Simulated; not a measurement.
Geometry relaxation, with input and output: Hf₃O₅ (charge +1) (part 3 of 4)

The same run, continued: Hf₃O₅ (defect cell, 24 atoms in the cell, total charge +1); DFT PBEsol, scalar-relativistic, plane waves, PAW, spin-polarised; cutoff 420 eV, 2×2×2 k-mesh, Gaussian smearing of 0.01 eV, collinear spins. The structure derives from a Materials Project entry. It belongs to a series of runs on one base structure; here: Hf on a O site (f), charge +1, atoms relaxed at the host's cell.

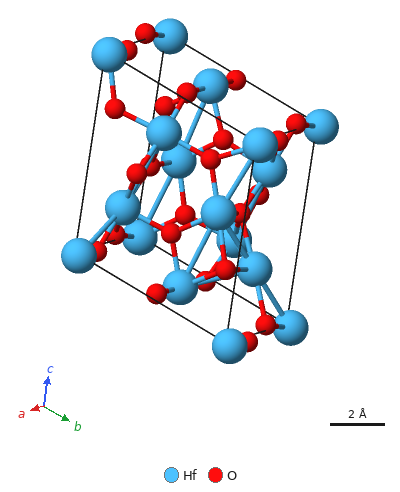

The geometry at step 6 of the log (ball-and-stick view of the cell of the calculation, seen slightly off an axis).

### File populations.tsv, continued
```
17	O	0_2S	-	0.832584	0.832309
17	O	1_2P	-	2.462121	2.454694
18	O	0_2S	-	0.840626	0.840759
18	O	1_2P	-	2.471273	2.469487
19	O	0_2S	-	0.840634	0.840766
19	O	1_2P	-	2.471287	2.469490
20	O	0_2S	-	0.840460	0.841026
20	O	1_2P	-	2.457912	2.460316
21	O	0_2S	-	0.847708	0.847229
21	O	1_2P	-	2.469887	2.464392
22	O	0_2S	-	0.849880	0.849407
22	O	1_2P	-	2.469775	2.456133
23	O	0_2S	-	0.847712	0.847232
23	O	1_2P	-	2.469902	2.464400
```

### Trajectory as extended XYZ (Å, eV, eV/Å), 8 of the 9 frames kept, from step=1 to step=9
```
24
Lattice="-4.8301 -4.8301 0.0000 -4.8301 4.8301 0.0000 4.8301 0.0000 -6.4194" Properties=species:S:1:pos:R:3:forces:R:3 step=1 energy=-148848.05328
Hf   -0.0219    0.1468   -3.2991   -0.8442  -0.0428   0.1054
Hf   -0.0678    0.1365    0.0173   -0.2284   0.4616   0.8869
Hf   -4.7243    0.0922   -3.2234    0.1987  -0.8899  -0.6486
Hf   -4.7225    0.0938    0.0000    0.1116  -0.9502   0.0793
Hf   -2.0090    2.8250   -1.6068    1.2666   0.0032  -0.1158
Hf   -2.4120   -2.3208   -4.8507    0.2496   0.1578   0.2835
Hf   -2.6543   -2.5868   -1.6109   -0.3499   0.3288   0.0776
Hf   -2.4126    2.5059   -4.7898    0.1446  -0.1126  -0.2585
Hf   -4.7145    2.5295   -1.6034   -0.5397   0.1632  -0.1944
O    -3.7434   -0.7668   -4.8162   -0.1423   0.0134  -0.1952
O    -3.8541   -0.9059   -1.6120   -0.0632   0.0596   0.0545
O     1.0888   -0.7669   -4.8283   -0.0936   0.0660   0.1554
O    -3.2901    1.6515   -3.0837   -0.4059   0.3477   0.3053
O    -3.2883    1.6546   -0.1392   -0.4160   0.2597  -0.2947
O    -3.4691   -3.2524   -3.3285    0.1753   0.1075   0.0738
O    -3.4695   -3.2539    0.1056    0.0590  -0.0318  -0.0778
O    -1.1997    3.3219   -3.3985   -0.2282  -0.0358   0.3616
O    -6.0281   -1.5074    0.1762   -0.1628   0.0290  -0.3023
O    -1.3720   -1.5593   -3.0980    0.4710  -0.1152   0.2249
O    -1.3730   -1.5589   -0.1242    0.3355  -0.1677  -0.1988
O    -0.8764    1.0476   -1.6125    0.0522  -0.0187  -0.2364
O    -1.0356   -3.9066   -4.7351    0.1554  -0.0901  -0.2164
O    -6.0671    0.6110   -1.6116    0.0851   0.4915   0.0326
O    -1.0324    0.9241   -4.9067    0.1695  -0.0347   0.0977
24
Lattice="-4.8301 -4.8301 0.0000 -4.8301 4.8301 0.0000 4.8301 0.0000 -6.4194" Properties=species:S:1:pos:R:3:forces:R:3 step=2 energy=-148848.19516
Hf   -0.0623    0.1482   -3.2950   -0.1150   0.1121   0.2283
Hf   -0.0912    0.1677    0.0653    0.1034   0.0398  -0.2280
Hf   -4.7033    0.0503   -3.2568    0.0900   0.0764   0.2982
Hf   -4.7054    0.0488    0.0064    0.1302   0.1574   0.0205
Hf   -1.9380    2.8104   -1.6135   -0.4979  -0.0849  -0.0145
Hf   -2.4101   -2.3276   -4.8431   -0.1609  -0.1570   0.2282
Hf   -2.6631   -2.5695   -1.6083    0.1454  -0.3876  -0.0924
Hf   -2.4072    2.4943   -4.7973   -0.0653  -0.1237  -0.2121
Hf   -4.7366    2.5836   -1.6168    0.5045  -0.6211   0.1192
O    -3.7436   -0.7886   -4.8520   -0.1667   0.2570   0.0635
O    -3.8554   -0.9060   -1.6212   -0.0532   0.0793   0.0180
O     1.0774   -0.7852   -4.7925    0.0436   0.0511  -0.2006
O    -3.3415    1.7000   -3.0750    0.0940  -0.1184  -0.1106
O    -3.3415    1.7016   -0.1567    0.1058  -0.1031   0.1066
O    -3.4775   -3.2600   -3.3186    0.1577   0.2299  -0.0602
O    -3.4689   -3.2503    0.1031   -0.0657  -0.0063   0.0562
O    -1.1908    3.2999   -3.4073    0.1252   0.1147   0.2329
O    -6.0237   -1.5267    0.1786    0.1100   0.0803  -0.1935
O    -1.3577   -1.5753   -3.0974   -0.0650   0.1329  -0.1167
O    -1.3522   -1.5618   -0.1224   -0.1263   0.0281   0.0879
O    -0.8689    1.0262   -1.6040   -0.3122   0.2628  -0.1644
O    -1.0457   -3.9074   -4.7106    0.0975  -0.1611  -0.0405
O    -6.0191    0.6665   -1.6220    0.0653   0.1247   0.0540
O    -1.0223    0.9156   -4.9225   -0.1452   0.0169  -0.0803
24
Lattice="-4.8301 -4.8301 0.0000 -4.8301 4.8301 0.0000 4.8301 0.0000 -6.4194" Properties=species:S:1:pos:R:3:forces:R:3 step=3 energy=-148848.24837
Hf   -0.0683    0.1606   -3.2904   -0.1849  -0.0377   0.1751
Hf   -0.0955    0.1729    0.0482    0.0065  -0.0215   0.0355
Hf   -4.7018    0.0480   -3.2491    0.0893  -0.0989   0.0418
Hf   -4.7014    0.0493    0.0089    0.1245  -0.0739   0.0325
Hf   -1.9682    2.8213   -1.6131   -0.0305  -0.0099  -0.0009
Hf   -2.4068   -2.3216   -4.8366   -0.0283  -0.0647   0.0960
Hf   -2.6551   -2.5789   -1.6094    0.1602  -0.1897  -0.0351
Hf   -2.4076    2.4971   -4.8035    0.0079  -0.0475  -0.1007
Hf   -4.7177    2.5497   -1.6119    0.0394  -0.0283   0.0327
O    -3.7484   -0.7773   -4.8550   -0.0603   0.0785   0.0252
O    -3.8500   -0.9110   -1.6161   -0.0127   0.0772   0.0003
O     1.0799   -0.7770   -4.7903    0.0200   0.0064  -0.1069
O    -3.3293    1.6841   -3.0851   -0.0209  -0.0245  -0.0195
O    -3.3259    1.6862   -0.1426   -0.0175  -0.0256   0.0341
O    -3.4779   -3.2493   -3.3195    0.0917   0.1401  -0.0564
O    -3.4724   -3.2485    0.1002   -0.0513   0.0113   0.0278
O    -1.1999    3.3063   -3.3989    0.0712   0.0735   0.1021
O    -6.0297   -1.5198    0.1709    0.0563   0.0382  -0.0705
O    -1.3453   -1.5760   -3.0911   -0.0527   0.0818  -0.1065
O    -1.3454   -1.5677   -0.1279   -0.0842   0.0142   0.0641
O    -0.8974    1.0430   -1.6114   -0.0737   0.0146  -0.1238
O    -1.0396   -3.9116   -4.7140    0.0213  -0.0451  -0.0857
O    -6.0156    0.6601   -1.6154   -0.0088   0.1181   0.0110
O    -1.0293    0.9148   -4.9263   -0.0636   0.0146   0.0277
24
Lattice="-4.8301 -4.8301 0.0000 -4.8301 4.8301 0.0000 4.8301 0.0000 -6.4194" Properties=species:S:1:pos:R:3:forces:R:3 step=4 energy=-148848.24827 accepted=F
Hf   -0.0713    0.1629   -3.2902   -0.1404  -0.0708   0.0787
Hf   -0.0905    0.1722    0.0524   -0.0001  -0.0534   0.0848
Hf   -4.6961    0.0435   -3.2440    0.0146  -0.0488   0.0027
Hf   -4.6939    0.0421    0.0084    0.0356  -0.0165   0.0235
Hf   -1.9726    2.7898   -1.6136   -0.0706   0.0264   0.0029
Hf   -2.3984   -2.3234   -4.8341   -0.0563  -0.0111   0.0949
Hf   -2.6496   -2.5788   -1.6107    0.1880  -0.0673  -0.0277
Hf   -2.3990    2.4987   -4.8081   -0.0142  -0.0117  -0.0940
Hf   -4.7181    2.5497   -1.6107    0.0597   0.0187   0.0197
O    -3.7376   -0.7672   -4.8513   -0.0652   0.0734  -0.0140
O    -3.7968   -0.8646   -1.6165   -0.1050  -0.0636   0.0045
O     1.0922   -0.7669   -4.7942   -0.0123   0.0214  -0.0313
O    -3.3434    1.6909   -3.0992    0.0154  -0.0333   0.0547
O    -3.3399    1.6918   -0.1280    0.0121  -0.0405  -0.0436
O    -3.5040   -3.2203   -3.3130    0.1118   0.0889  -0.0958
O    -3.4997   -3.2173    0.0920   -0.0011  -0.0187   0.0708
O    -1.1935    3.2964   -3.3857    0.0677   0.0389   0.0705
O    -6.0231   -1.5303    0.1574    0.0496   0.0023  -0.0447
O    -1.3291   -1.5852   -3.1056   -0.1007   0.0567  -0.0227
O    -1.3315   -1.5753   -0.1154   -0.1186  -0.0119  -0.0070
O    -0.9427    0.9902   -1.6118   -0.0309   0.1741  -0.0996
O    -1.0502   -3.9214   -4.7127    0.0518  -0.0763  -0.0782
O    -6.0188    0.6719   -1.6146    0.1287   0.0462   0.0113
O    -1.0413    0.9054   -4.9302   -0.0207  -0.0229   0.0398
24
Lattice="-4.8301 -4.8301 0.0000 -4.8301 4.8301 0.0000 4.8301 0.0000 -6.4194" Properties=species:S:1:pos:R:3:forces:R:3 step=6 energy=-148848.24817 accepted=F
Hf   -0.0715    0.1628   -3.2901   -0.1385  -0.0699   0.0768
Hf   -0.0904    0.1721    0.0525   -0.0001  -0.0527   0.0843
Hf   -4.6959    0.0435   -3.2439    0.0137  -0.0484   0.0024
Hf   -4.6937    0.0420    0.0085    0.0337  -0.0159   0.0231
Hf   -1.9726    2.7896   -1.6136   -0.0705   0.0263   0.0026
Hf   -2.3983   -2.3235   -4.8341   -0.0566  -0.0103   0.0942
Hf   -2.6495   -2.5790   -1.6108    0.1869  -0.0643  -0.0277
Hf   -2.3989    2.4987   -4.8082   -0.0144  -0.0114  -0.0933
Hf   -4.7181    2.5496   -1.6106    0.0590   0.0202   0.0195
O    -3.7375   -0.7672   -4.8513   -0.0652   0.0736  -0.0144
O    -3.7964   -0.8642   -1.6165   -0.1045  -0.0667   0.0046
O     1.0924   -0.7668   -4.7942   -0.0132   0.0215  -0.0296
O    -3.3436    1.6910   -3.0993    0.0159  -0.0338   0.0549
O    -3.3401    1.6919   -0.1279    0.0130  -0.0406  -0.0435
O    -3.5042   -3.2201   -3.3130    0.1112   0.0877  -0.0959
O    -3.4998   -3.2171    0.0919   -0.0013  -0.0195   0.0713
O    -1.1935    3.2965   -3.3856    0.0680   0.0384   0.0701
O    -6.0231   -1.5303    0.1573    0.0495   0.0022  -0.0437
O    -1.3291   -1.5852   -3.1057   -0.1008   0.0558  -0.0216
O    -1.3315   -1.5752   -0.1154   -0.1183  -0.0127  -0.0078
O    -0.9431    0.9896   -1.6118   -0.0306   0.1763  -0.0990
O    -1.0501   -3.9213   -4.7127    0.0516  -0.0772  -0.0783
O    -6.0189    0.6719   -1.6146    0.1307   0.0455   0.0113
O    -1.0413    0.9054   -4.9302   -0.0204  -0.0235   0.0397
24
Lattice="-4.8301 -4.8301 0.0000 -4.8301 4.8301 0.0000 4.8301 0.0000 -6.4194" Properties=species:S:1:pos:R:3:forces:R:3 step=7 energy=-148848.26447
Hf   -0.0950    0.1740   -3.2803   -0.0037  -0.0064  -0.0296
Hf   -0.1013    0.1797    0.0502   -0.0145  -0.0273   0.0429
Hf   -4.6787    0.0276   -3.2459   -0.0035   0.0170   0.0086
Hf   -4.6745    0.0267    0.0145   -0.0009   0.0095   0.0363
Hf   -1.9786    2.8241   -1.6130   -0.0311  -0.0104   0.0006
Hf   -2.3999   -2.3256   -4.8340    0.0053  -0.0102   0.0417
Hf   -2.6426   -2.6085   -1.6124    0.0573   0.0366  -0.0099
Hf   -2.3997    2.4962   -4.8093   -0.0036   0.0306  -0.0517
Hf   -4.7185    2.5488   -1.6104   -0.0444   0.1131  -0.0080
O    -3.7425   -0.7676   -4.8676   -0.0044   0.0093   0.0036
O    -3.8243   -0.9070   -1.6151   -0.0085   0.0261  -0.0032
O     1.0881   -0.7704   -4.7796    0.0090   0.0020  -0.0088
O    -3.3376    1.6862   -3.0880    0.0227   0.0051  -0.0064
O    -3.3354    1.6869   -0.1378    0.0321   0.0039   0.0199
O    -3.4949   -3.2213   -3.3267   -0.0212  -0.0680  -0.0440
O    -3.4948   -3.2223    0.1010   -0.0322  -0.0713   0.0278
O    -1.1877    3.2963   -3.3889   -0.0008   0.0386  -0.0070
O    -6.0160   -1.5327    0.1617   -0.0118   0.0223   0.0079
O    -1.3528   -1.5634   -3.1007    0.0122  -0.0341   0.0198
O    -1.3554   -1.5608   -0.1237    0.0209  -0.0418  -0.0237
O    -0.9294    1.0365   -1.6150    0.0003  -0.0103  -0.0112
O    -1.0390   -3.9193   -4.7074   -0.0108  -0.0136  -0.0108
O    -6.0005    0.6633   -1.6125    0.0428  -0.0115  -0.0054
O    -1.0375    0.9075   -4.9386   -0.0114  -0.0090   0.0107
24
Lattice="-4.8301 -4.8301 0.0000 -4.8301 4.8301 0.0000 4.8301 0.0000 -6.4194" Properties=species:S:1:pos:R:3:forces:R:3 step=8 energy=-148848.26649
Hf   -0.0987    0.1761   -3.2815    0.0085  -0.0058   0.0253
Hf   -0.0998    0.1769    0.0546    0.0117  -0.0069  -0.0248
Hf   -4.6750    0.0330   -3.2417   -0.0279  -0.0060  -0.0254
Hf   -4.6749    0.0328    0.0148   -0.0268  -0.0051   0.0253
Hf   -1.9811    2.8223   -1.6135    0.0152  -0.0114   0.0015
Hf   -2.3964   -2.3242   -4.8322   -0.0159  -0.0184   0.0242
Hf   -2.6414   -2.6121   -1.6134    0.0051  -0.0010   0.0003
Hf   -2.3964    2.5054   -4.8139   -0.0162  -0.0210  -0.0260
Hf   -4.7188    2.5576   -1.6129   -0.0245  -0.0070  -0.0001
O    -3.7483   -0.7746   -4.8606    0.0115   0.0114  -0.0128
O    -3.8229   -0.9076   -1.6136   -0.0048   0.0116   0.0007
O     1.0819   -0.7750   -4.7856    0.0133   0.0110   0.0113
O    -3.3357    1.6899   -3.0905    0.0035  -0.0056   0.0173
O    -3.3353    1.6898   -0.1362    0.0034  -0.0065  -0.0158
O    -3.4892   -3.2356   -3.3291   -0.0015   0.0071  -0.0181
O    -3.4892   -3.2356    0.1022   -0.0022   0.0063   0.0184
O    -1.1932    3.3063   -3.3872    0.0148   0.0164   0.0056
O    -6.0227   -1.5241    0.1603    0.0106   0.0134  -0.0054
O    -1.3535   -1.5682   -3.1010    0.0117   0.0043   0.0048
O    -1.3539   -1.5677   -0.1254    0.0126   0.0031  -0.0058
O    -0.9302    1.0339   -1.6138   -0.0020   0.0007   0.0008
O    -1.0413   -3.9225   -4.7111    0.0005   0.0081   0.0350
O    -5.9916    0.6705   -1.6133   -0.0006  -0.0094   0.0002
O    -1.0410    0.9074   -4.9347   -0.0006   0.0092  -0.0362
24
Lattice="-4.8301 -4.8301 0.0000 -4.8301 4.8301 0.0000 4.8301 0.0000 -6.4194" Properties=species:S:1:pos:R:3:forces:R:3 step=9 energy=-148848.26699
Hf   -0.0982    0.1754   -3.2805    0.0016  -0.0059   0.0031
Hf   -0.0987    0.1758    0.0537    0.0016  -0.0073  -0.0025
Hf   -4.6777    0.0315   -3.2432    0.0114   0.0050   0.0023
Hf   -4.6773    0.0314    0.0163    0.0098   0.0030  -0.0014
Hf   -1.9805    2.8206   -1.6134    0.0042   0.0034  -0.0001
Hf   -2.3984   -2.3266   -4.8323    0.0006  -0.0005   0.0021
Hf   -2.6419   -2.6105   -1.6134    0.0016   0.0089   0.0000
Hf   -2.3983    2.5030   -4.8139    0.0000   0.0016  -0.0018
Hf   -4.7196    2.5559   -1.6132   -0.0011   0.0096  -0.0007
O    -3.7450   -0.7718   -4.8623   -0.0001   0.0030  -0.0040
O    -3.8234   -0.9060   -1.6135   -0.0024  -0.0005   0.0000
O     1.0853   -0.7719   -4.7840   -0.0001   0.0026   0.0042
O    -3.3349    1.6886   -3.0893   -0.0008  -0.0036   0.0050
O    -3.3349    1.6886   -0.1374    0.0003  -0.0030  -0.0044
O    -3.4911   -3.2326   -3.3296   -0.0028  -0.0011  -0.0004
O    -3.4910   -3.2327    0.1028   -0.0034  -0.0012  -0.0002
O    -1.1921    3.3054   -3.3876   -0.0077  -0.0056   0.0002
O    -6.0222   -1.5249    0.1608   -0.0066  -0.0046  -0.0005
O    -1.3529   -1.5675   -3.1011   -0.0004  -0.0046   0.0021
O    -1.3530   -1.5674   -0.1255   -0.0002  -0.0049  -0.0027
O    -0.9290    1.0341   -1.6135    0.0000  -0.0029  -0.0009
O    -1.0400   -3.9215   -4.7095   -0.0057   0.0048   0.0015
O    -5.9940    0.6694   -1.6133    0.0057  -0.0004   0.0000
O    -1.0399    0.9085   -4.9366   -0.0053   0.0042  -0.0011
```

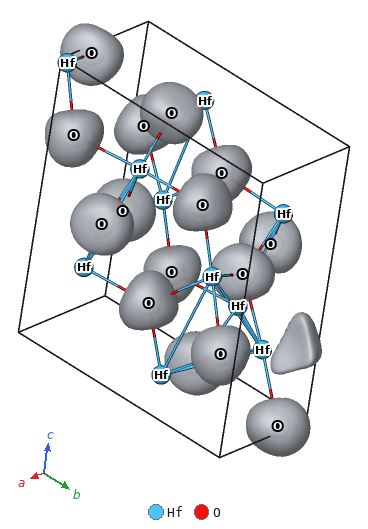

Isosurface of the electron localisation function at 0.7 (grey), seen slightly off an axis. Only the valence region is drawn (cores and ρ < 0.01 e/Å³ removed). Sticks mark near contacts. The outline is the calculation cell. Values along some short contacts: Hf–O (2.00 Å): the ELF peaks at about 0.80 in the valence shell of O, 0.6 Å from its nucleus, and drops to about 0.20 between the two atoms. Hf–Hf (2.75 Å): the ELF is about 0.40 at the midpoint. In a PAW calculation such maps are meaningful between the atoms, not at the nuclei.

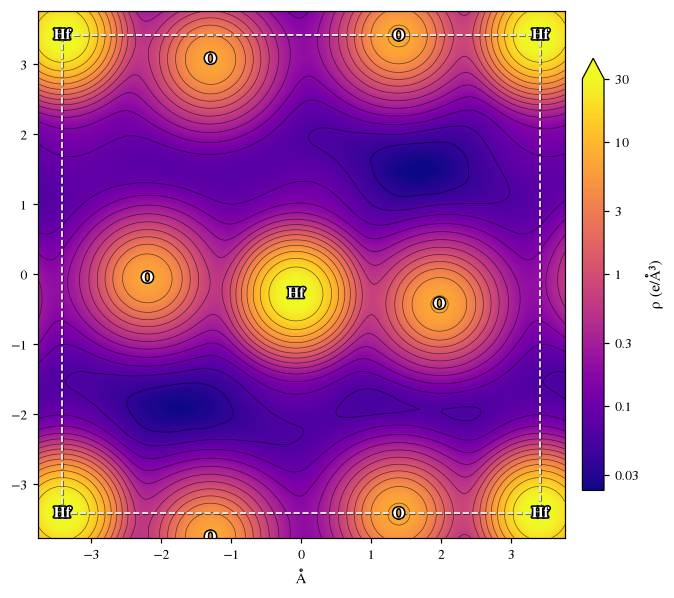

Valence pseudo-density on the (001) plane of the calculation cell. The section cuts through Hf and O sites. Hf–O (2.02 Å): the density is about 0.9 e/Å³ at the midpoint. Hf–O (2.02 Å): the density is about 0.9 e/Å³ at the midpoint. Hf–O (2.06 Å): ρ is about 0.8 e/Å³ halfway. Hf–O (2.14 Å): ρ is about 0.65 e/Å³ halfway. Away from the nuclei the density in this plane falls to 0.02 e/Å³ at its lowest.

The run was set up as follows.

### Input file
```yaml
crystal:
  lattice:
    - [-4.8301248088, -4.8301248088, 0.0]
    - [-4.8301248088, 4.8301248088, 0.0]
    - [4.8301248088, 0.0, -6.4194329124]
  atoms:
    - { symbol: Hf, position: [0.2440271539, 0.2744188376, 0.5139203095], spin: 0.25 }
    - { symbol: Hf, position: [-0.0084623938, 0.0197903764, -0.0026991189], spin: 0.25 }
    - { symbol: Hf, position: [0.7305561188, 0.7496514421, 0.5021249868] }
    - { symbol: Hf, position: [0.4791438751, 0.4985665266, -2.991e-07] }
    - { symbol: Hf, position: [0.0406853946, 0.6255552355, 0.2503057686], spin: 0.25 }
    - { symbol: Hf, position: [0.8677356096, 0.3872493266, 0.7556250936] }
    - { symbol: Hf, position: [0.6680090784, 0.1324529258, 0.2509345797] }
    - { symbol: Hf, position: [0.363406369, 0.8822199453, 0.7461447364] }
    - { symbol: Hf, position: [0.3510693704, 0.8747555188, 0.2497699441], spin: 0.25 }
    - { symbol: O, position: [0.8420042387, 0.6832603081, 0.7502505994] }
    - { symbol: O, position: [0.6183035768, 0.4307442602, 0.2511101206] }
    - { symbol: O, position: [0.3427432935, 0.1839649056, 0.7521350749] }
    - { symbol: O, position: [0.4098059426, 0.7517280427, 0.4803759212] }
    - { symbol: O, position: [0.1799523272, 0.5225210528, 0.0216781852] }
    - { symbol: O, position: [0.9550432719, 0.2816886631, 0.5185093479] }
    - { symbol: O, position: [0.6877643117, 0.014090803, -0.016444277] }
    - { symbol: O, position: [0.0450230636, 0.732768559, 0.5294100607] }
    - { symbol: O, position: [0.7663274513, 0.4542456678, -0.027452376] }
    - { symbol: O, position: [0.5447363999, 0.2219148735, 0.4825956587] }
    - { symbol: O, position: [0.3131789531, -0.009568315, 0.0193494545] }
    - { symbol: O, position: [0.1078714987, 0.324763683, 0.251189624] }
    - { symbol: O, position: [0.8804134216, 0.071614449, 0.7376270041] }
    - { symbol: O, position: [0.6903202884, 0.8168234362, 0.2510530657] }
    - { symbol: O, position: [0.3933863159, 0.5847094878, 0.7643544631] }
  host:
    lattice:
      - [4.8301248088, 0.0, 0.0]
      - [0.0, 4.8301248088, 0.0]
      - [0.0, 0.0, 3.2097164562]
    atoms:
      - { symbol: Hf, position: [0.0, 0.0, 0.0] }
      - { symbol: Hf, position: [0.5, 0.5, 0.5] }
      - { symbol: O, position: [0.1949699035, 0.8050300965, 0.5] }
      - { symbol: O, position: [0.3050300965, 0.3050300965, 0.0] }
      - { symbol: O, position: [0.6949699035, 0.6949699035, 0.0] }
      - { symbol: O, position: [0.8050300965, 0.1949699035, 0.5] }
total_charge: 1
basis:
  ecutwfc: 420
  xc_grid: 2
kpoints:
  mp_grid: { grid: [2, 2, 2], shift: [0.0, 0.0, 0.0] }
hamiltonian:
  xc: pbesol
scf:
  occupations: { method: gaussian, width: 0.01 }
output:
  forces: true
  stress: false
  eigenvalues: true
  populations: true
  charged_corrections:
    defect_position: [0.125, 0.9300301, 0.25]
    epsilon: [[27.3137, 0.0, 0.0], [0.0, 27.3137, 0.0], [0.0, 0.0, 31.239]]
  write_density: true
  write_potential: true
  elf: true
  volumetric_format: npy
magnetization:
  spin_polarized: true
relax:
  adjacent_minimum: "off"
  f_tol: 0.025
  max_steps: 45
```

Command:
```bash
dft run input.yaml --threads 4 --pin off --max-ram 10240MiB --backend cpu --events-out ev --progress --plain --runs-dir out
```

Cost: the PBEsol relaxation behind this (24 atoms in its input) needed 2.8 min on 4 threads of AMD EPYC 7R43 (Zen 3), with a peak memory of 1.9 GiB. The machine was shared, so the time is rough. The program was a development build.
